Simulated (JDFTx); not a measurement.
# Energy of KF along an even scaling of the cell

System: KF (Fm-3m, 2 atoms in the cell).
Method: Kohn-Sham DFT of a periodic cell, PBE, PseudoDojo-SR-PBE-0.5-standard, no spin polarisation (JDFTx 1.7.0 (patched build)).

The 7 runs differ only in the geometry, by an even scaling of the cell at fixed fractional positions. The structure derives from an entry of the Crystallography Open Database.

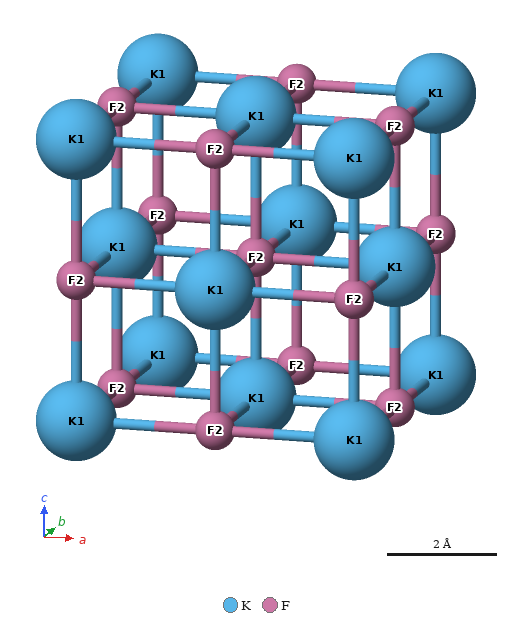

Figure 1. The structure of run 4 (ball-and-stick view of the cell 4 times as large as that of the calculation, set on its symmetry axes, seen slightly off an axis; atoms are numbered from 1 in the order of the input).

### Input of run 4
```
lattice \
    0.0000000000     5.0490647461     5.0490647461 \
    5.0490647461     0.0000000000     5.0490647461 \
    5.0490647461     5.0490647461     0.0000000000
coords-type Lattice
ion K      0.0000000000     0.0000000000     0.0000000000 1
ion F      0.5000000000     0.5000000000     0.5000000000 1

ion-species pseudo/K.upf
ion-species pseudo/F.upf
elec-cutoff 42
elec-ex-corr gga-PBE
kpoint-folding 9 9 9
elec-smearing Fermi 0.0018374661
elec-n-bands 14
electronic-SCF nIterations 100 energyDiffThreshold 1e-08
electronic-minimize nIterations 30 energyDiffThreshold 1e-7
forces-output-coords Cartesian

dump-name run.$VAR
dump End Ecomponents EigStats BandEigs Kpoints Forces Stress
```

Command:
```bash
jdftx -c 1 -i KF.in -o KF.out
```

Run 2 differs from it as follows:
```diff
-    0.0000000000     5.0490647461     5.0490647461 \
-    5.0490647461     0.0000000000     5.0490647461 \
-    5.0490647461     5.0490647461     0.0000000000
+    0.0000000000     4.9808257763     4.9808257763 \
+    4.9808257763     0.0000000000     4.9808257763 \
+    4.9808257763     4.9808257763     0.0000000000
```

### Results, with one run withheld

```csv
run,volume per atom (Å³),"free energy per atom, from the lowest run given (meV)",pressure (GPa),gap on the mesh (eV)
1,17.929,20.76,3.78,6.54
2,18.311,?,?,?
3,18.692,7.00,2.03,6.31
4,19.074,3.05,1.29,6.20
5,19.455,0.78,0.63,6.09
6,19.837,0.00,0.02,6.00
7,20.218,0.56,−0.50,5.90
```

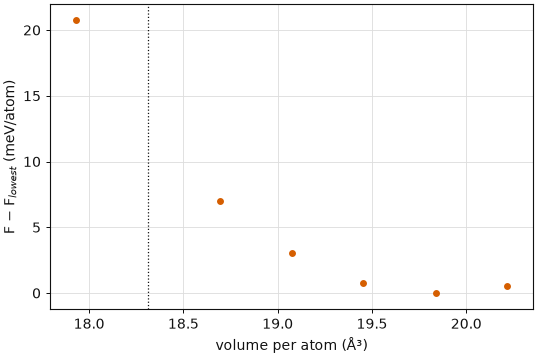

Figure 2. Free energy per atom of the runs given; the dotted line marks run 2.

Fit the runs given and predict run 2.

A cubic polynomial in V^(−2/3) (the Birch–Murnaghan form), fitted to the 6 runs given, misses them by under 0.01 meV per atom. With x = V^(−2/3) − 0.13958 Å⁻², it reads F = 2.2829 + 1423.3 x + 2.2405e+05 x² + 7.1148e+05 x³ (meV per atom). At run 2 it gives 12.82 meV per atom, and the run itself gives 12.83. The slope of the fit gives a pressure −dF/dV of 2.87 GPa there, and the run prints 2.85 GPa. The fit has its minimum at 19.861 Å³ per atom, where V d²F/dV² gives 29 GPa: the bulk modulus at this level, since symmetry fixes the shape and the positions. The gap on the mesh goes, without turning, from 6.54 eV in run 1 to 5.90 eV in run 7; run 2 has 6.42 eV. These are gaps of this functional on this mesh, which can miss the band edges; they aren't the measured gap.

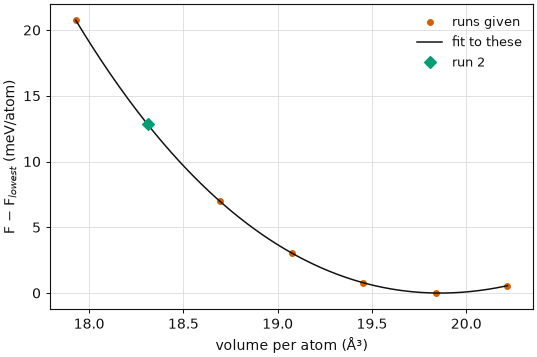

Figure 3. The fit and the withheld run.

### Some lines of the output (run 2)
```
[...]
unit cell volume = 247.135
     Etot =      -52.5346476452676967
        F =      -52.5346476452676967
	HOMO-LUMO gap: +0.235916
	Optical gap  : +0.235916 at state 0 ( [ +0.000000 +0.000000 +0.000000 ] spin 0 )
```

Notes on the run: WARNING: large normalization error in atomic orbital 2s (integral: 0.980832). Points of doubt noted for this run: empty levels loose.

Timing: 7 timed runs behind this (PBE equation of state; inputs of 2 atoms) took 1.8 to 1.9 min of wall time each (median 1.9 min), on one thread of Arm Neoverse V1. The hosts were shared with other jobs, which can slow a run.
